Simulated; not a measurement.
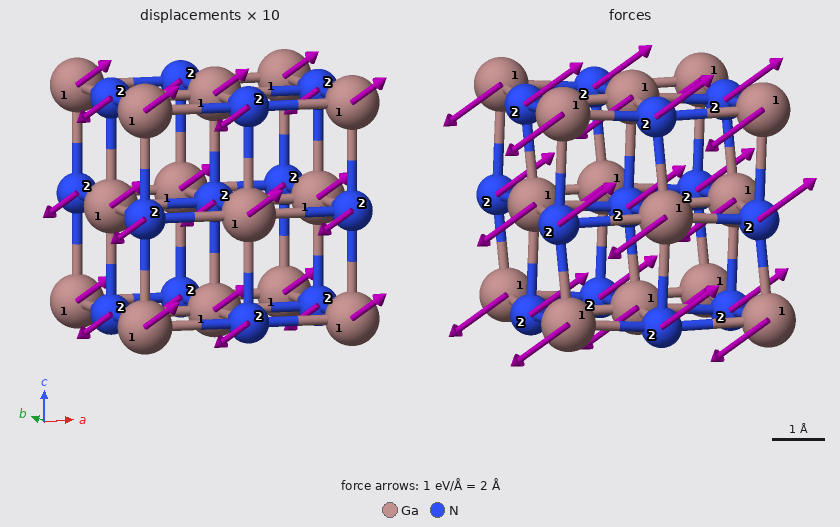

Left: a symmetric starting cell of GaN, with purple arrows for the displacements applied to it (without the part that the change of the cell carries along). Right: the displaced structure with the computed forces. Besides, the cell is strained by −6.8 % along [1 −1 1] and −0.8 % across it (volume −8.3 %). Style: ball-and-stick. Shown: the conventional cell (4 times the calculation's cell), slightly off an axis. Lengths and directions refer to the drawn axes.

The calculation used an electronic-structure code, DFT r2SCAN, scalar-relativistic, plane waves, PAW. (plane-wave cutoff 500 eV; k-point mesh 12 × 12 × 12; occupations gaussian; smearing width 0.02 eV; no spin polarisation)

> Where do the forces point?

Atoms are displaced by 0.09 Å relative to the cell: Ga1 0.09 Å along [1 −1 1], N2 0.09 Å along [−1 1 −1]. No relaxation follows. The starting cell wasn't computed here and needn't be at equilibrium, so the pressure needn't be due to the change alone. Among the bonded contacts that change: Ga–N 2.135 → 1.979 to 2.185 Å. The space group (tolerance 0.01 Å) goes from Fm-3m (No. 225) to R3m (No. 160). The pressure is 17.7 GPa (not all of it need come from the change, since the unchanged cell can be under pressure at this level too). The principal stresses (compression positive) are 35.6 GPa along [1 −1 1] and 8.8 GPa across it. The largest forces, 0.78 eV/Å, act on Ga1 and N2; on N2 it points along [1 −1 1]. The forces point straight back along the displacements (cosine −1.00).

Run time: the r2SCAN single point behind this (2 atoms in its input) needed 15 s on one thread (processor not recorded). The command was `dft run input.yaml --threads 1 --pin off --max-ram 2560MiB --backend cpu --events-out ev --progress --plain --runs-dir out`. The program was a development build.
